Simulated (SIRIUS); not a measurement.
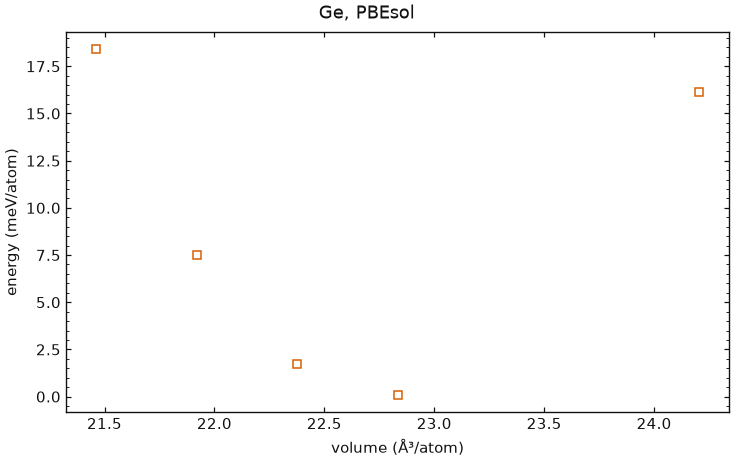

The picture above shows the energy against volume for Ge, space group P6_3/mmc (No. 194).

Cell as given: a = 3.998 Å, b = 3.998 Å, c = 6.599 Å, α = 90.00°, β = 90.00°, γ = 120.00°; 4 atoms.

Calculation (SIRIUS 7.12.0): all-electron LAPW DFT, no spin polarisation; energies at scaled volumes of the given cell, shape and fractions fixed, counted from the fit's minimum, third-order Birch-Murnaghan fit. Level: PBEsol.

```json
{"setting": "k mesh", "value": "8×8×4"}
{"setting": "occupations", "value": "Fermi–Dirac"}
{"setting": "smearing width", "value": "0.05 eV"}
{"setting": "potentials", "value": "all electron FP LAPW"}
{"setting": "program settings", "value": "basis apw+lo standard, gk cutoff 3.77 1/bohr, pw cutoff 20 1/bohr"}
```

The points at volume 23.29 Å³/atom and 23.75 Å³/atom are left out of the plot. What values does the calculation give there?

```tsv
volume (Å³/atom)	energy (meV/atom)
23.29	2.15
23.75	7.46
```

Note: the atomic fractions, and in a volume scan the shape, are frozen while scaling, which makes layered, chain and framework solids too stiff.

A run of the PBEsol equation of state behind this (4 atoms in its input) took 23 min of wall time on one thread of Intel Xeon Platinum 8259CL (Skylake/Cascade Lake). The host was shared, so the time is rough.
